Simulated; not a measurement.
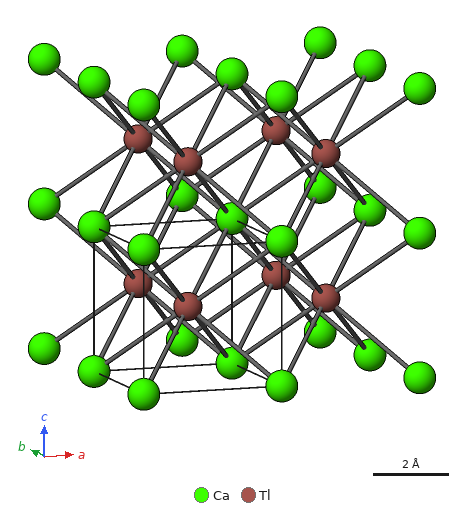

Starting structure of solid CaTl (a generated structure, set up in Pm-3m). The picture is a ball-and-stick view of the cell of the calculation, repeated 2 × 2 × 2 with one cell outlined, seen slightly off an axis.

Case: Sr → Ca on all its sites, cell and atoms relaxed.

All numbers below come from an electronic-structure code, DFT PBE, scalar-relativistic, plane waves, PAW.

The input:
```yaml
crystal:
  lattice:
    - [3.9508313799, 0.0, 0.0]
    - [0.0, 3.9508313799, 0.0]
    - [0.0, 0.0, 3.9508313799]
  atoms:
    - { symbol: Ca, position: [0.0, 0.0, 0.0] }
    - { symbol: Tl, position: [0.5, 0.5, 0.5] }
basis:
  ecutwfc: 420
kpoints:
  mp_grid: { grid: [10, 10, 10] }
hamiltonian:
  xc: pbe
scf:
  occupations: { method: gaussian, width: 0.1 }
output:
  forces: true
  stress: true
  eigenvalues: true
relax:
  adjacent_minimum: "off"
  f_tol: 0.01
  max_steps: 60
  cell: { stress_tol: 0.1 }
```

Q: Predict the outcome.

A: The energy falls by 4.0 meV per atom in 2 accepted moves (3 points after the start). All forces vanish by symmetry, so only the cell relaxes. Pressure: −1.08 GPa at the start and 0.02 GPa at the end. The SCF was repeated once at an unchanged geometry on a basis and grid sized afresh for the cell, which shifted the energy by 0.2 meV per atom at most. No atom moves by more than 0.005 Å relative to the cell. The volume changes by −3.7 %, with a = b = c 3.951 → 3.901 Å (−1.3 %). Some distances before and after: Ca1–Tl2 3.422 → 3.378 Å. The space group stays Pm-3m (No. 221).

Step by step:

```csv
step,"E − E(0), meV/atom","pressure, GPa","volume, Å³/atom",note
0,0.00,-1.08,30.834,
1,-3.75,-0.33,30.026,
2,-4.15,0.02,29.679,
3,-3.96,0.02,29.679,"same geometry, new basis"
```

After the run, drawn alike:

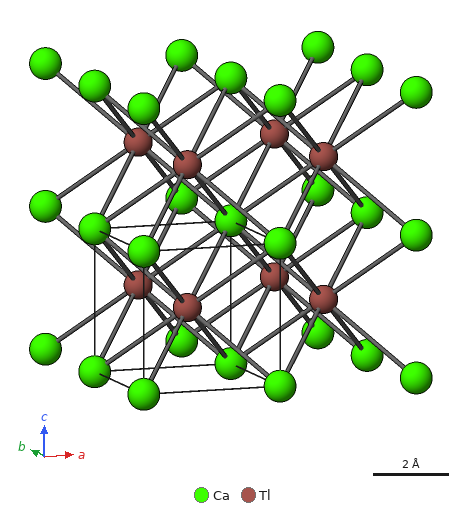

Run time: the PBE cell relaxation behind this (2 atoms in its input) took 22 s on one thread (processor not recorded). The program was a development build.
